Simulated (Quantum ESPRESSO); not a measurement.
## A series of single points on AlNi

System: AlNi (Cmmm, 2 atoms in the cell).
Method: Kohn-Sham DFT of a periodic cell, PBEsol, GBRV 1.5 PBEsol, spin-polarised (Quantum ESPRESSO 7.5).

The 7 runs differ only in the geometry, by an even scaling of the cell at fixed fractional positions. The structure derives from a Materials Project entry.

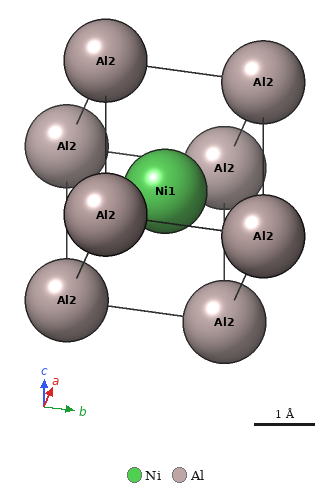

Figure 1. The structure of run 4 (spheres-only view of the cell of the calculation, seen at an oblique angle; atoms are numbered from 1 in the order of the input). An atom can appear more than once, as a periodic image.

### Input file of run 4
```
&CONTROL
  calculation = 'scf'
  prefix = 'pwscf'
  outdir = './tmp'
  pseudo_dir = './pseudo'
  tprnfor = .true.
  tstress = .true.
  disk_io = 'low'
/
&SYSTEM
  ibrav = 0
  celldm(1) = 8
  nat = 2
  ntyp = 2
  ecutwfc = 45
  ecutrho = 360
  nbnd = 20
  occupations = 'smearing'
  smearing = 'fd'
  degauss = 0.00367493
  nspin = 2
  starting_magnetization(1) = 0.0556
  starting_magnetization(2) = 0
/
&ELECTRONS
  conv_thr = 4d-10
  electron_maxstep = 120
  mixing_beta = 0.3
/
ATOMIC_SPECIES
Ni    58.6934 ni_pbesol_v1.4.uspp.F.UPF
Al    26.9815 al_pbesol_v1.uspp.F.UPF
CELL_PARAMETERS alat
  0.4579500874319  -0.4613743066021   0.0000000000000
  0.4579500874319   0.4613743066021   0.0000000000000
  0.0000000000000   0.0000000000000   0.7321342400618
ATOMIC_POSITIONS crystal
Ni     0.5000000000    0.5000000000    0.5000000000
Al     0.0000000000    0.0000000000    0.0000000000
K_POINTS automatic
10 10 9 0 0 0
```

### File pp_density.in of run 4
```
&INPUTPP
  prefix = 'pwscf'
  outdir = './tmp'
  filplot = 'density.dat'
  plot_num = 0
/
&PLOT
  nfile = 1
  filepp(1) = 'density.dat'
  iflag = 3
  output_format = 6
  fileout = 'density.cube'
/
```

### File pp_potential.in of run 4
```
&INPUTPP
  prefix = 'pwscf'
  outdir = './tmp'
  filplot = 'potential.dat'
  plot_num = 11
/
&PLOT
  nfile = 1
  filepp(1) = 'potential.dat'
  iflag = 3
  output_format = 6
  fileout = 'potential.cube'
/
```

### File pp_spin.in of run 4
```
&INPUTPP
  prefix = 'pwscf'
  outdir = './tmp'
  filplot = 'spin.dat'
  plot_num = 6
/
&PLOT
  nfile = 1
  filepp(1) = 'spin.dat'
  iflag = 3
  output_format = 6
  fileout = 'spin.cube'
/
```

Command:
```bash
OMP_NUM_THREADS=1 mpirun -n 2 pw.x -nk 2 -in pw.in > pw.out
OMP_NUM_THREADS=1 mpirun -n 1 pp.x -in pp_density.in > pp_density.out
OMP_NUM_THREADS=1 mpirun -n 1 pp.x -in pp_potential.in > pp_potential.out
OMP_NUM_THREADS=1 mpirun -n 1 pp.x -in pp_spin.in > pp_spin.out
```

Lattice vectors (Å) and fractional positions of run 4:
```
   1.938694   -1.953190    0.000000
   1.938694    1.953190    0.000000
   0.000000    0.000000    3.099430
Ni  0.500000  0.500000  0.500000
Al  0.000000  0.000000  0.000000
```

Run 6 has the same physical settings and fractional positions; its lattice vectors (Å) are:
```
   1.964206   -1.978893    0.000000
   1.964206    1.978893    0.000000
   0.000000    0.000000    3.140217
```

### Results, with one run withheld

```csv
run,volume per atom (Å³),"free energy per atom, from the lowest run given (meV)",pressure (GPa)
1,11.032,28.38,12.80
2,11.267,12.80,8.23
3,11.502,3.55,4.14
4,11.736,0.00,0.48
5,11.971,1.56,−2.83
6,12.206,?,?
7,12.441,18.03,−8.44
```

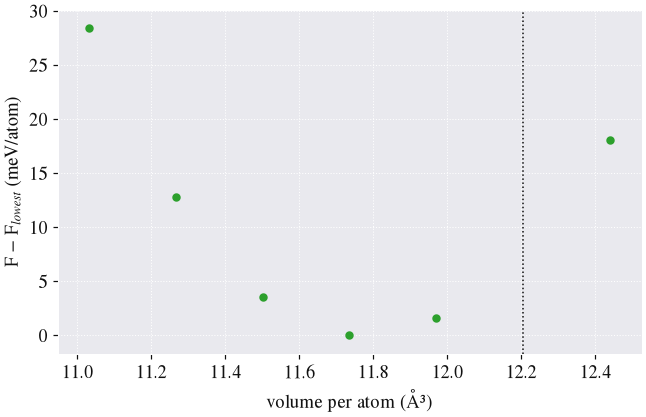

Figure 2. Free energy per atom of the runs given; the dotted line marks run 6.

Fit the runs given and predict run 6.

A cubic polynomial in V^(−2/3) (the Birch–Murnaghan form), fitted to the 6 runs given, misses them by under 0.01 meV per atom. With x = V^(−2/3) − 0.19467 Å⁻², it reads F = 0.77976 + 1144.3 x + 3.8176e+05 x² + 2.9989e+05 x³ (meV per atom). At run 6 it gives 7.72 meV per atom, and the run itself gives 7.73. The slope of the fit gives a pressure −dF/dV of −5.67 GPa there, and the run prints −5.84 GPa. The two needn't agree exactly: the fit is approximate, and the printed stress carries an error of its own. The fit has its minimum at 11.779 Å³ per atom, where V d²F/dV² gives 172 GPa. Cell shape and fractional positions are held, so this is the stiffness under even scaling; the relaxed bulk modulus wasn't computed.

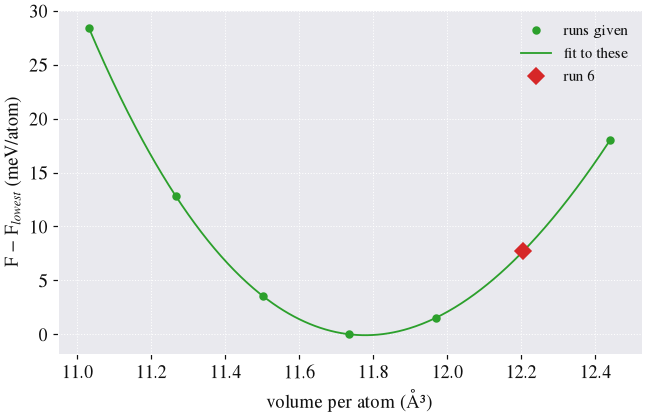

Figure 3. The fit and the withheld run.

### Some lines of the output (run 6)
```
[...]
     total energy              =    -349.84230281 Ry
     total energy              =    -349.84639776 Ry
     total energy              =    -349.84086770 Ry
     total energy              =    -349.84505449 Ry
     total energy              =    -349.84335407 Ry
     total energy              =    -349.84434305 Ry
     total energy              =    -349.84438188 Ry
     total energy              =    -349.84438181 Ry
     total energy              =    -349.84438198 Ry
     the Fermi energy is    13.3343 ev
!    total energy              =    -349.84438198 Ry
     The total energy is F=E-TS. E is the sum of the following terms:
     Computing stress (Cartesian axis) and pressure
          total   stress  (Ry/bohr**3)                   (kbar)     P=      -58.43
```

Run times: 7 timed runs behind this (PBEsol single point; inputs of 2 atoms) took 47 to 55 s of wall time each (median 49 s), on 2 MPI ranks of Arm Neoverse V2. The hosts were shared, so the times are rough.
